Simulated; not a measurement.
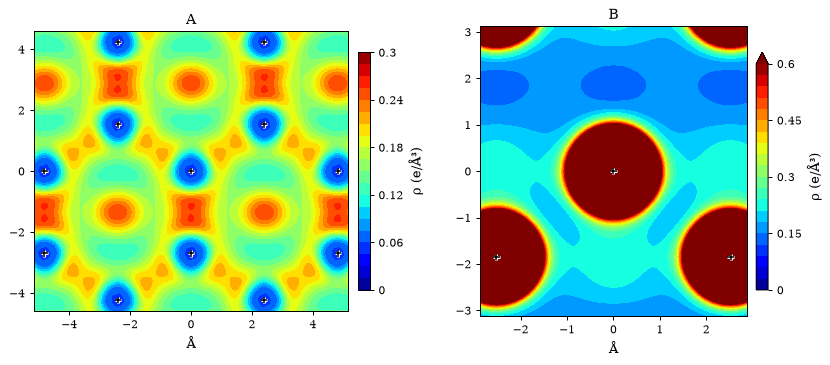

The valence electron density of 2 systems, each on a plane through atoms (crosses mark nuclei in the plane).

Level of theory: DFT r2SCAN, scalar-relativistic, plane waves, PAW.

System 1: Hf, the (100) plane of the calculation cell. Space group P6₃/mmc.

System 2: Al$_{2}$Cu, the (110) plane of the conventional cell. Space group I4/mcm; a cell that goes back to a database of computed crystals (as listed there, or changed since), not necessarily the ambient phase; computed without spin polarisation.

```
CELL_PARAMETERS angstrom
5.99078 0.00000 0.00000
0.00000 5.99078 0.00000
0.00000 0.00000 4.81216
ATOMIC_POSITIONS crystal
Al 0.15946 0.34054 0.00000
Al 0.65946 0.84054 0.50000
Al 0.65946 0.15946 0.00000
Al 0.15946 0.65946 0.50000
Al 0.34054 0.84054 0.00000
Al 0.84054 0.34054 0.50000
Al 0.34054 0.15946 0.50000
Al 0.84054 0.65946 0.00000
Cu 0.00000 0.00000 0.75000
Cu 0.50000 0.50000 0.25000
Cu 0.00000 0.00000 0.25000
Cu 0.50000 0.50000 0.75000
```

### Which map belongs to which system?

Panel A is system 2, Al$_{2}$Cu: the plane holds Al. Al–Al (2.70 Å): the density is about 0.25 e/Å³ at the midpoint. Panel B is system 1, Hf: the plane holds Hf. Hf–Hf (3.13 Å): the density is about 0.19 e/Å³ at the midpoint.

Of two timed runs behind this (r2SCAN cell relaxation; inputs of 4 to 6 atoms), the shorter needed 5.5 min of wall time and the longer 9.9 min, on one thread of Intel Xeon at 2.5 GHz (Skylake/Cascade Lake). Launch command: `dft run input.yaml --threads 1 --pin off --max-ram 2560MiB --backend cpu --events-out ev --progress --plain --runs-dir out`. The hosts were shared, so the times are rough. The program was a development build.
